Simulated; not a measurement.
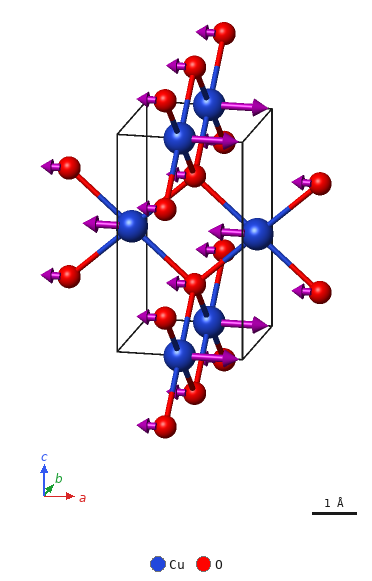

One vibrational mode of solid CuO at the zone centre. The purple arrows are the displacements of the atoms (eigenvector over the root of the mass), of arbitrary overall length and sign. Style: ball-and-stick. Shown: the cell of the calculation, slightly off an axis.

All numbers below come from DFT PBE, scalar-relativistic, plane waves, PAW. Settings: plane-wave cutoff 420 eV; k-point mesh 16 × 16 × 10; occupations fermi dirac; smearing width 0.15 eV; no spin polarisation.

The frequencies depend somewhat on the k-mesh and the smearing.

> Give the symmetry, activity and frequency of this mode.

This is the E_u mode (doubly degenerate; one member of the set is drawn) at 5.12 THz, the lowest optical level, infrared-active by symmetry. All motion is along a; it mainly bends the Cu–O bonds; the kinetic energy is shared as Cu 95 %, O 5 %. In this calculation the crystal has no gap, so free carriers would screen its infrared response.
